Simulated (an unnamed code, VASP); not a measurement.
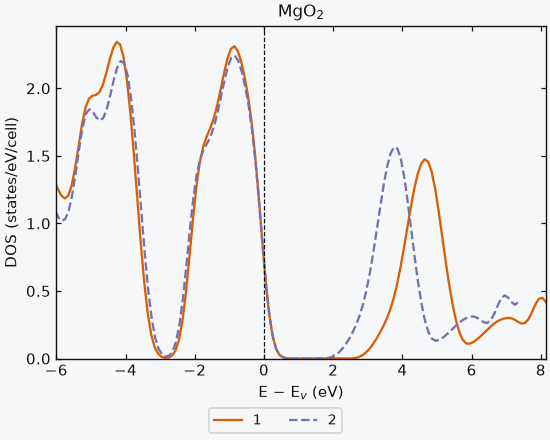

Total densities of states of MgO₂, space group R-3m, 3 atoms in the primitive cell (a = 3.210 Å, c = 10.482 Å (hexagonal axes)), by two methods on the same cell. The DOS curves are built from the levels of the k mesh with Gaussians 0.55 eV wide, which also blur the band edges; ripples of that width can come from the mesh. Each is counted from its own valence-band top.

**Which curve is which? The methods: LDA (VASP), r2SCAN (unnamed code).**

1 is r2SCAN (unnamed code); 2 is LDA (VASP). r2SCAN (unnamed code) gives a gap of 2.95 eV and LDA (VASP) gives a gap of 2.16 eV.

Settings. r2SCAN (unnamed code): unnamed-code PAW, no spin polarisation, no spin-orbit coupling, 10×10×10 k mesh, 500 eV cutoff, Fermi-Dirac smearing of 0.05 eV (unnamed code). LDA (VASP): VASP PAW LDA potentials, release 64 (Mg, O), no spin polarisation, no spin-orbit coupling, 10×10×10 k mesh, 520 eV cutoff, Gaussian smearing of 0.02 eV (VASP 6.6.1).

Gaps are the smallest over all k points computed. The two runs differ in program as well. The cell is at −5 GPa in r2SCAN (unnamed code) and −11 GPa in LDA (VASP). LDA, GGA and most meta-GGA functionals understate gaps. The cell comes from a database of computed structures, and whether it is the stable form of this composition wasn't checked. r2SCAN (unnamed code): the PAW data sets were made with another functional.

Run times:

- unnamed code: 6.9 s of wall time on 1 thread of an Intel Xeon at 2.3 GHz, started by `dft run input.yaml --threads 1 --pin off --max-ram 3584MiB --backend cpu --events-out ev --progress --plain --runs-dir out`.

Each time is that of a single run on a host shared with other jobs, which can slow it. A time includes anything else that the run computed. The unnamed code was a development build.
